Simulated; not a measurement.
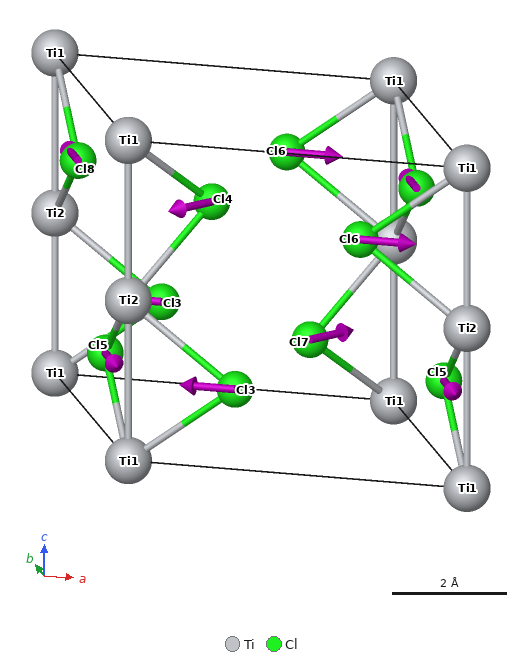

This is a relaxation of a crystal of TiCl3 (set up in P6_3/mcm) (coarse preliminary run). The starting structure is drawn; purple arrows show the displacements (the part carried along by the change of the cell is left out), magnified 5 times.

The picture is a ball-and-stick view of the cell of the calculation, seen slightly off an axis.

Theory: DFT PBE, scalar-relativistic, plane waves, PAW. Settings: plane-wave cutoff 420 eV; k-point mesh 3 × 3 × 4; occupations gaussian; smearing width 0.1 eV; collinear spin; cell and atoms relaxed; force threshold 0.04 eV/Å; at most 70 steps.

Atoms of which element are displaced furthest, and by how much?

Chlorine: up to 0.21 Å, against 0.00 Å for titanium.

What happened in the run?

The largest moves relative to the cell, 0.21 Å, are those of Cl3, Cl4, Cl5, Cl6, Cl7 and Cl8. Cl8 goes along +b. Ti stays in place. The drawn cell changes as follows: a = b 6.270 → 6.800 Å (+8.5 %), c 5.820 → 5.768 Å (−0.9 %); the volume changes by +16.6 %. Among the contacts that change: Ti1–Cl3 2.453 → 2.413 Å, Ti1–Ti2 2.910 → 2.884 Å. The space group stays P6_3/mcm (No. 193). The energy falls by 29.8 meV per atom in 3 accepted moves (4 points after the start). The largest force component goes from 0.63 to 0.001 eV/Å. The pressure goes from −1.71 to 0.15 GPa. At 1 point the geometry stayed and the basis and grid were re-selected for the new cell (energy shift of 0.7 meV per atom at most each time).

Time and hardware: the PBE cell relaxation behind this (8 atoms in its input) took 35 s of wall time on one thread of Intel Xeon 6975P-C (Granite Rapids), with a peak memory of 0.59 GiB. Launch command: `dft run input.yaml --threads 1 --pin off --max-ram 2560MiB --backend cpu --events-out ev --progress --plain --runs-dir out`. The host was shared with other jobs. The program was a development build.
